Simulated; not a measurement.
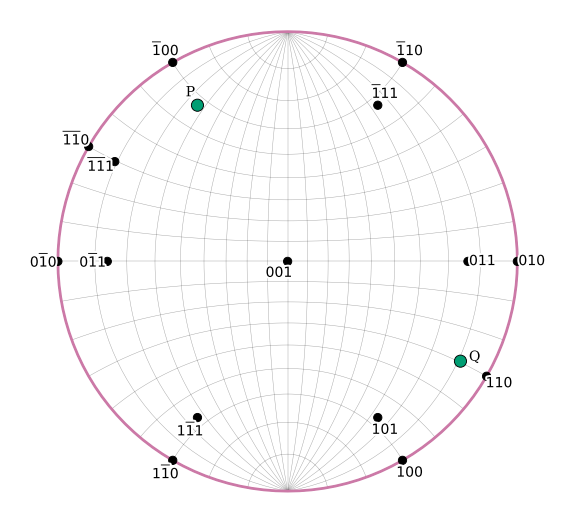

Stereographic projection of plane normals (upper hemisphere) centred on (0 0 1). Crystal: InHg, the geometry relaxed at fixed volume with DFT PBE, scalar-relativistic, plane waves, PAW. All values are computed from the atomic coordinates in the standard setting (tolerance 0.002 Å).

a = 3.805 Å, b = 3.805 Å, c = 13.472 Å, α = 90.00°, β = 90.00°, γ = 120.00°.

Q: Index the poles marked P, Q.

A: P is (−1 0 1), in four indices (−1 0 1 1), 76.3° from the centre; Q is (1 1 1), in four indices (1 1 −2 1), 82.0° from the centre.

Q: Which zone does the coloured great circle trace?

A: The zone [0 0 1]: its poles satisfy l = 0.

Q: What is the angle between the normals of (−1 1 0) and (−1 0 0), and what are their d_hkl = 1/|g|?

A: 60.0°; d = 3.295 Å and 3.295 Å.

Run time: the PBE fixed-volume relaxation behind this (2 atoms in its input) needed 44 s of wall time on one thread of Arm Neoverse V1. The host was shared, so the time is rough. The program was a development build.
